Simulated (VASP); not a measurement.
## Run report: Zr$_{7}$PO$_{16}$ (charge +1), efg calculation (part 2 of 3)

Continued. System: Zr$_{7}$PO$_{16}$ (defect cell, 24 atoms in the cell, total charge +1). Method: Kohn-Sham DFT of a periodic cell, PBE, VASP PAW PBE potentials, recommended, no spin polarisation (VASP 6.6.1); cutoff 520 eV, 3×3×3 k-mesh, fermi-dirac of 0.01 eV. The structure derives from an entry of the Crystallography Open Database. It belongs to a series of runs on one base structure; here: P on a Zr site, charge +1, host positions.

Geometry of the input (Å; fractional positions):
```
0.0000  5.0700  5.0700
5.0700  0.0000  5.0700
5.0700  5.0700  0.0000
P  0.0000  0.0000  0.0000
Zr -0.0000  0.0000  0.5000
Zr -0.0000  0.5000  0.0000
Zr -0.0000  0.5000  0.5000
Zr 0.5000  -0.0000  0.0000
Zr 0.5000  0.0000  0.5000
Zr 0.5000  0.5000  0.0000
Zr 0.5000  0.5000  0.5000
O  0.1250  0.1250  0.1250
O  0.1250  0.1250  0.6250
O  0.1250  0.6250  0.1250
O  0.1250  0.6250  0.6250
O  0.6250  0.1250  0.1250
O  0.6250  0.1250  0.6250
O  0.6250  0.6250  0.1250
O  0.6250  0.6250  0.6250
O  0.3750  0.3750  0.3750
O  0.3750  0.3750  0.8750
O  0.3750  0.8750  0.3750
O  0.3750  0.8750  0.8750
O  0.8750  0.3750  0.3750
O  0.8750  0.3750  0.8750
O  0.8750  0.8750  0.3750
O  0.8750  0.8750  0.8750
```

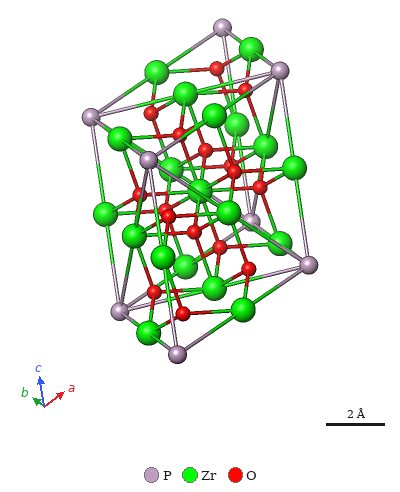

Fig. 1: The structure as given in the input (ball-and-stick view of the cell of the calculation, seen slightly off an axis).

### Parts of OUTCAR, continued
```
   k-points           NKPTS =      4   k-points in BZ     NKDIM =      4   number of bands    NBANDS=    110
   number of dos      NEDOS =    301   number of ions     NIONS =     24
   total plane-waves  NPLWV = 157464
   dimension x,y,z NGX =    54 NGY =   54 NGZ =   54
   dimension x,y,z NGXF=   108 NGYF=  108 NGZF=  108
   ions per type =               1   7  16
   NGX,Y,Z   is equivalent  to a cutoff of  12.52, 12.52, 12.52 a.u.
   NGXF,Y,Z  is equivalent  to a cutoff of  25.04, 25.04, 25.04 a.u.
 SYSTEM =  Zr7PO16
   PREC   = accura    normal or accurate (medium, high low for compatibility)
   ISTART =      0    job   : 0-new  1-cont  2-samecut
   ICHARG =      2    charge: 1-file 2-atom 10-const
   ISPIN  =      1    spin polarized calculation?
   LNONCOLLINEAR =      F non collinear calculations
   LSORBIT =      F    spin-orbit coupling
   LASPH  =      T    aspherical Exc in radial PAW
   ENCUT  =  520.0 eV  38.22 Ry    6.18 a.u.  13.33 13.33 13.33*2*pi/ulx,y,z
   NELM   =     60;   NELMIN=  2; NELMDL= -5     # of ELM steps
   EDIFF  = 0.1E-07   stopping-criterion for ELM
   LREAL  =      T    real-space projection
   EDIFFG = 0.1E-06   stopping-criterion for IOM
   NSW    =      0    number of steps for IOM
   IBRION =     -1    ionic relax: 0-MD 1-quasi-New 2-CG
   NFREE  =      0    steps in history (QN), initial steepest desc. (CG)
   ISIF   =      2    stress and relaxation
   ISYM   =      2    0-nonsym 1-usesym 2-fastsym
   POTIM  = 0.5000    time-step for ionic-motion
   TEBEG  =    0.0;   TEEND  =   0.0 temperature during run
   PSTRESS=    0.0 pullay stress
   NELECT =     184.0000    total number of electrons
   NUPDOWN=      -1.0000    fix difference up-down
   EMIN   =  10.00;   EMAX   =-10.00  energy-range for DOS
   EFERMI =   0.00;   METHOD = LEGACY
   ISMEAR =    -1;   SIGMA  =   0.01  broadening in eV -4-tet -1-fermi 0-gaus
   EFERMI_NEDOS =   21; number of points for ismear=-14 and -15
   IALGO  =     38    algorithm
   IMIX   =      4    mixing-type and parameters
     AMIX     =   0.40;   BMIX     =  1.00
     AMIX_MAG =   1.60;   BMIX_MAG =  1.00
  volume/ion in A,a.u.               =      10.86        73.29
  Fermi-wavevector in a.u.,A,eV,Ry     =   1.457682  2.754620 28.910163  2.124837
  Thomas-Fermi vector in A             =   2.574455
   LORBIT       =      0    0 simple, 1 ext, 2 COOP (PROOUT), +10 PAW based schemes
   GGA     = PE    functional components
   LHFCALC =     F    Hartree Fock is set to
   AEXX    =    0.0000 exact exchange contribution
   IVDW    =     0    specifies the selected vdW correction
   LEPSILON=     F    determine dielectric tensor
   LRPA    =     F    only Hartree local field effects (RPA)
 non-spin polarized calculation
  energy-cutoff  :      520.00
  volume of cell :      260.65
 maximum number of plane-waves:      7036
 NGX is ok and might be reduce to    54
   NGX = 27   NGY = 27   NGZ = 27

 number of electron     183.9999936 magnetization

 Free energy of the ion-electron system (eV)
  ---------------------------------------------------
  ext. energy  EPLUGINS =         0.00000000
  ---------------------------------------------------
  free energy    TOTEN  =      -222.22445093 eV

  energy without entropy =     -222.22111614  energy(sigma->0) =     -222.22278354

 E-fermi :   6.9371     XC(G=0): -11.6902     alpha+bet :-15.3854

 val. band max:        6.8318460020   @ k =   0.3333   0.3333   0.0000
 cond. band min:       6.9456259211   @ k =   0.0000   0.0000   0.0000
 fundamental gap:      0.1137799191
 Fermi energy:         6.9371369004

 k-point     1 :       0.0000    0.0000    0.0000
  band No.  band energies     occupation
      1     -41.0472      2.00000
      2     -40.9419      2.00000
      3     -40.9125      2.00000
      4     -40.9125      2.00000
      5     -40.9125      2.00000
      6     -40.8959      2.00000
      7     -40.8959      2.00000
      8     -19.5899      2.00000
      9     -19.5899      2.00000
     10     -19.5899      2.00000
     11     -19.5450      2.00000
     12     -19.3516      2.00000
     13     -19.3516      2.00000
     14     -19.3516      2.00000
     15     -18.9906      2.00000
     16     -18.9906      2.00000
     17     -18.9906      2.00000
     18     -18.9558      2.00000
     19     -18.9558      2.00000
     20     -18.9558      2.00000
     21     -18.8874      2.00000
     22     -18.8874      2.00000
     23     -18.8434      2.00000
     24     -18.8434      2.00000
     25     -18.8434      2.00000
     26     -18.8289      2.00000
     27     -18.8289      2.00000
     28     -18.8289      2.00000
     29     -11.5271      2.00000
     30     -10.5469      2.00000
     31     -10.3031      2.00000
     32     -10.3031      2.00000
     33     -10.3031      2.00000
     34      -9.8878      2.00000
     35      -9.8878      2.00000
     36      -9.8878      2.00000
     37      -9.4847      2.00000
     38      -9.4847      2.00000
     39      -9.4847      2.00000
     40      -9.0943      2.00000
     41      -9.0943      2.00000
     42      -9.0943      2.00000
     43      -9.0371      2.00000
     44      -8.6996      2.00000
     45      -2.6995      2.00000
     46       1.2027      2.00000
     47       1.2027      2.00000
     48       1.8189      2.00000
     49       1.8189      2.00000
     50       1.8189      2.00000
     51       2.1186      2.00000
     52       2.2797      2.00000
     53       2.2797      2.00000
     54       2.2797      2.00000
     55       2.7365      2.00000
     56       2.7365      2.00000
     57       2.7365      2.00000
     58       2.9444      2.00000
     59       2.9444      2.00000
     60       3.0975      2.00000
     61       3.0975      2.00000
     62       3.0975      2.00000
     63       3.8795      2.00000
     64       3.8795      2.00000
     65       3.8795      2.00000
     66       4.2487      2.00000
     67       4.2487      2.00000
     68       4.2487      2.00000
     69       4.4483      2.00000
     70       4.5206      2.00000
     71       4.5206      2.00000
     72       4.5206      2.00000
     73       4.9641      2.00000
     74       4.9641      2.00000
     75       4.9641      2.00000
     76       5.3139      2.00000
     77       5.3139      2.00000
     78       5.3959      2.00000
     79       5.3959      2.00000
     80       5.3959      2.00000
     81       5.4489      2.00000
     82       5.4489      2.00000
     83       5.4489      2.00000
     84       5.7551      2.00000
     85       5.7551      2.00000
     86       5.7551      2.00000
     87       6.3778      2.00000
     88       6.3778      2.00000
     89       6.3778      2.00000
     90       6.7782      2.00000
     91       6.9456      0.59933
     92       6.9456      0.59933
     93       6.9943      0.00658
     94      10.5710      0.00000
     95      10.5710      0.00000
     96      10.9481      0.00000
     97      10.9481      0.00000
     98      11.1683      0.00000
     99      11.1683      0.00000
    100      11.1683      0.00000
    101      11.2315      0.00000
    102      11.2315      0.00000
    103      11.2315      0.00000
    104      11.5423      0.00000

 k-point     2 :       0.3333    0.0000    0.0000
  band No.  band energies     occupation
      1     -41.0455      2.00000
      2     -40.9355      2.00000
      3     -40.9206      2.00000
      4     -40.9083      2.00000
      5     -40.9083      2.00000
      6     -40.9001      2.00000
      7     -40.9001      2.00000
      8     -19.5069      2.00000
      9     -19.5069      2.00000
     10     -19.4835      2.00000
     11     -19.4610      2.00000
     12     -19.3090      2.00000
     13     -19.2683      2.00000
     14     -19.2683      2.00000
     15     -19.0948      2.00000
     16     -19.0352      2.00000
     17     -19.0352      2.00000
     18     -19.0073      2.00000
     19     -18.9890      2.00000
     20     -18.9890      2.00000
     21     -18.9691      2.00000
     22     -18.9691      2.00000
     23     -18.9301      2.00000
     24     -18.8696      2.00000
     25     -18.8657      2.00000
     26     -18.8657      2.00000
     27     -18.8410      2.00000
     28     -18.8410      2.00000
     29     -11.1741      2.00000
     30     -10.5336      2.00000
     31     -10.2384      2.00000
     32     -10.0687      2.00000
     33     -10.0687      2.00000
     34      -9.9090      2.00000
     35      -9.7720      2.00000
     36      -9.7720      2.00000
     37      -9.6225      2.00000
     38      -9.6225      2.00000
     39      -9.4142      2.00000
     40      -9.2840      2.00000
     41      -9.2840      2.00000
     42      -9.2434      2.00000
     43      -9.2142      2.00000
     44      -8.9455      2.00000
     45      -2.5419      2.00000
     46       1.3758      2.00000
     47       1.6622      2.00000
     48       1.6622      2.00000
     49       1.8902      2.00000
     50       1.8902      2.00000
     51       2.1047      2.00000
     52       2.1047      2.00000
     53       2.4289      2.00000
     54       2.6599      2.00000
     55       2.6734      2.00000
     56       2.6734      2.00000
     57       2.7501      2.00000
     58       2.7501      2.00000
     59       2.9945      2.00000
     60       3.2849      2.00000
     61       3.3139      2.00000
     62       3.3139      2.00000
     63       3.5132      2.00000
     64       3.5132      2.00000
     65       3.5613      2.00000
     66       3.7113      2.00000
     67       3.7113      2.00000
     68       3.7275      2.00000
     69       4.4239      2.00000
     70       4.6531      2.00000
     71       4.6531      2.00000
     72       5.0243      2.00000
     73       5.2562      2.00000
     74       5.2629      2.00000
     75       5.2629      2.00000
     76       5.3866      2.00000
     77       5.4587      2.00000
     78       5.4587      2.00000
     79       5.4749      2.00000
     80       5.5473      2.00000
     81       5.5473      2.00000
     82       5.6007      2.00000
     83       5.6928      2.00000
     84       5.6928      2.00000
     85       5.8663      2.00000
     86       5.8663      2.00000
     87       5.9592      2.00000
     88       5.9854      2.00000
     89       5.9854      2.00000
     90       6.3814      2.00000
     91       6.3814      2.00000
     92       6.4681      2.00000
     93       7.1428      0.00000
     94      10.2768      0.00000
     95      10.7487      0.00000
     96      10.7487      0.00000
     97      11.1387      0.00000
     98      11.1387      0.00000
     99      11.2094      0.00000
    100      11.2094      0.00000
    101      11.3300      0.00000
    102      11.3300      0.00000
    103      11.3860      0.00000
    104      11.5153      0.00000

 k-point     3 :       0.3333    0.3333    0.0000
  band No.  band energies     occupation
      1     -41.0449      2.00000
      2     -40.9340      2.00000
      3     -40.9125      2.00000
      4     -40.9125      2.00000
      5     -40.9125      2.00000
      6     -40.9062      2.00000
      7     -40.8959      2.00000
      8     -19.4602      2.00000
      9     -19.4602      2.00000
     10     -19.4296      2.00000
     11     -19.4174      2.00000
     12     -19.2927      2.00000
     13     -19.2759      2.00000
     14     -19.2759      2.00000
     15     -19.0848      2.00000
     16     -19.0833      2.00000
     17     -19.0833      2.00000
     18     -19.0349      2.00000
     19     -19.0110      2.00000
     20     -18.9734      2.00000
     21     -18.9734      2.00000
     22     -18.9588      2.00000
     23     -18.9331      2.00000
     24     -18.9331      2.00000
     25     -18.8877      2.00000
     26     -18.8642      2.00000
     27     -18.8642      2.00000
     28     -18.8437      2.00000
     29     -11.0418      2.00000
     30     -10.2794      2.00000
     31     -10.2016      2.00000
     32     -10.2016      2.00000
     33     -10.0274      2.00000
     34      -9.9773      2.00000
     35      -9.7951      2.00000
     36      -9.7951      2.00000
     37      -9.6320      2.00000
     38      -9.4474      2.00000
     39      -9.4063      2.00000
     40      -9.4063      2.00000
     41      -9.3115      2.00000
     42      -9.3115      2.00000
     43      -9.3000      2.00000
     44      -9.0418      2.00000
     45      -2.5014      2.00000
     46       1.4214      2.00000
     47       1.5310      2.00000
     48       1.5310      2.00000
     49       1.7723      2.00000
     50       2.1177      2.00000
     51       2.1482      2.00000
     52       2.1482      2.00000
     53       2.4710      2.00000
     54       2.5954      2.00000
     55       2.8063      2.00000
     56       2.8063      2.00000
     57       2.8896      2.00000
     58       3.0277      2.00000
     59       3.0822      2.00000
     60       3.1059      2.00000
     61       3.2546      2.00000
     62       3.4408      2.00000
     63       3.4408      2.00000
     64       3.7419      2.00000
     65       3.7419      2.00000
     66       3.9600      2.00000
     67       3.9904      2.00000
     68       3.9904      2.00000
     69       4.2067      2.00000
     70       4.4396      2.00000
     71       4.4396      2.00000
     72       4.6317      2.00000
     73       4.6654      2.00000
     74       4.8668      2.00000
     75       4.8668      2.00000
     76       4.8816      2.00000
     77       4.8973      2.00000
     78       5.1753      2.00000
     79       5.1753      2.00000
     80       5.3164      2.00000
     81       5.5416      2.00000
     82       5.6016      2.00000
     83       5.8843      2.00000
     84       5.9643      2.00000
     85       5.9643      2.00000
     86       6.1518      2.00000
     87       6.2789      2.00000
     88       6.2789      2.00000
     89       6.4146      2.00000
     90       6.4146      2.00000
     91       6.8041      2.00000
     92       6.8318      1.99995
     93       6.9491      0.46585
     94      10.4546      0.00000
     95      10.7401      0.00000
     96      10.7401      0.00000
     97      10.8832      0.00000
     98      11.0696      0.00000
     99      11.0696      0.00000
    100      11.1220      0.00000
    101      11.2022      0.00000
    102      11.2601      0.00000
    103      11.3807      0.00000
    104      11.4805      0.00000

 k-point     4 :      -0.3333    0.3333    0.0000
  band No.  band energies     occupation
      1     -41.0444      2.00000
      2     -40.9261      2.00000
      3     -40.9251      2.00000
      4     -40.9120      2.00000
      5     -40.9084      2.00000
      6     -40.9026      2.00000
      7     -40.9000      2.00000
      8     -19.4182      2.00000
      9     -19.3771      2.00000
     10     -19.3766      2.00000
     11     -19.3413      2.00000
     12     -19.2987      2.00000
     13     -19.2354      2.00000
     14     -19.2092      2.00000
     15     -19.2003      2.00000
     16     -19.1929      2.00000
     17     -19.1441      2.00000
     18     -19.0426      2.00000
     19     -19.0402      2.00000
     20     -19.0050      2.00000
     21     -18.9588      2.00000
     22     -18.9422      2.00000
     23     -18.9380      2.00000
     24     -18.9198      2.00000
     25     -18.9123      2.00000
     26     -18.8923      2.00000
     27     -18.8780      2.00000
     28     -18.8524      2.00000
     29     -10.7355      2.00000
     30     -10.4271      2.00000
     31     -10.4042      2.00000
     32     -10.0014      2.00000
     33      -9.9685      2.00000
     34      -9.8090      2.00000
     35      -9.7009      2.00000
     36      -9.6994      2.00000
     37      -9.6927      2.00000
     38      -9.5210      2.00000
     39      -9.4975      2.00000
     40      -9.4379      2.00000
     41      -9.3911      2.00000
     42      -9.3704      2.00000
     43      -9.3310      2.00000
     44      -9.2025      2.00000
```

Time and hardware: the VASP run behind this (24 atoms in its input) took 4.3 min (wall time) on one MPI rank of Intel Xeon 6975P-C (Granite Rapids). Command: `mpirun -np 1 vasp_std > vasp.out`. The machine was shared with other jobs, which can slow a run.
